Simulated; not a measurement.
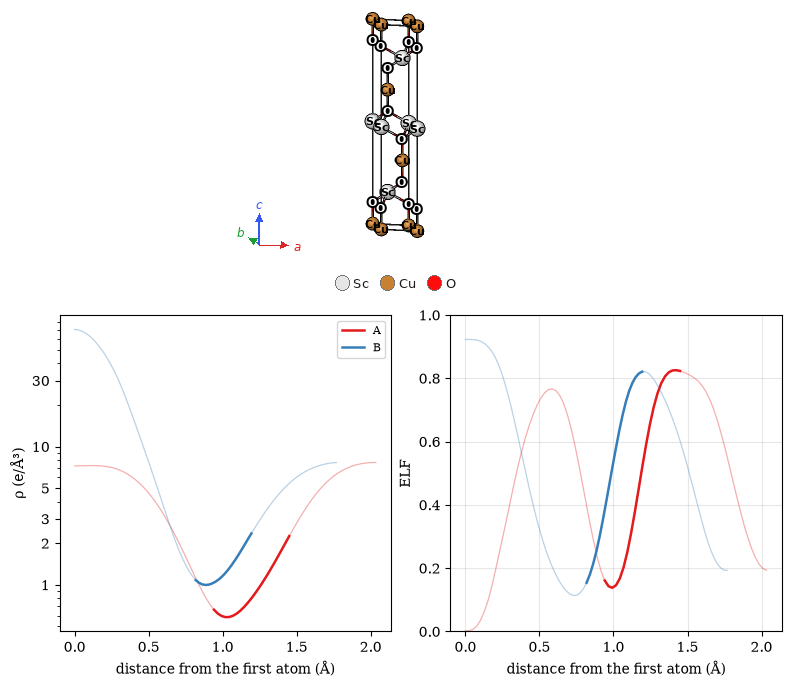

Figure. ScCuO₂. Valence electron density and ELF along straight lines between neighbouring atoms. Thin, pale parts lie inside the atomic spheres. The structure is drawn too.

Space group R-3m; changed on purpose from its base cell (volume × 0.88, shape and atoms relaxed); computed pressure about 23 GPa in this cell; computed without spin polarisation.

Theory: DFT r2SCAN, scalar-relativistic, plane waves, PAW.

In a PAW calculation such maps are meaningful between the atoms, not at the nuclei.

```yaml
crystal:
  lattice:
    - [3.03755, 0.00000, 0.00000]
    - [-1.51877, 2.63059, 0.00000]
    - [0.00000, 0.00000, 16.79763]
  atoms:
    - { symbol: Sc, position: [0.33333, 0.66667, 0.16667] }
    - { symbol: Sc, position: [0.00000, 0.00000, 0.50000] }
    - { symbol: Sc, position: [0.66667, 0.33333, 0.83333] }
    - { symbol: Cu, position: [0.00000, 0.00000, 0.00000] }
    - { symbol: Cu, position: [0.66667, 0.33333, 0.33333] }
    - { symbol: Cu, position: [0.33333, 0.66667, 0.66667] }
    - { symbol: O, position: [0.00000, 0.00000, 0.10528] }
    - { symbol: O, position: [0.66667, 0.33333, 0.43862] }
    - { symbol: O, position: [0.33333, 0.66667, 0.77195] }
    - { symbol: O, position: [0.66667, 0.33333, 0.22805] }
    - { symbol: O, position: [0.33333, 0.66667, 0.56138] }
    - { symbol: O, position: [0.00000, 0.00000, 0.89472] }
```

Which curve belongs to which contact (Cu–O and Sc–O)? The first atom named is at distance zero.

Curve A: Sc–O (2.03 Å): ρ is about 0.58 e/Å³ halfway; the ELF peaks at about 0.85 in the valence shell of O, 0.6 Å from its nucleus, and drops to about 0.15 between the two atoms: no localised pair shows between them. Curve B: Cu–O (1.77 Å): the density is about 1 e/Å³ at the midpoint; the ELF peaks at about 0.80 in the valence shell of O, 0.6 Å from its nucleus, and is about 0.25 at the midpoint: no shared electron pair shows on this line.

Time and hardware: the r2SCAN fixed-volume relaxation behind this (4 atoms in its input) took 91 s of wall time on one thread of Intel Xeon Platinum 8488C (Sapphire Rapids), with a peak memory of 0.71 GiB. Launch command: `dft run input.yaml --threads 1 --pin off --max-ram 2560MiB --backend cpu --events-out ev --progress --plain --runs-dir out`. The host was shared with other jobs. The program was a development build.
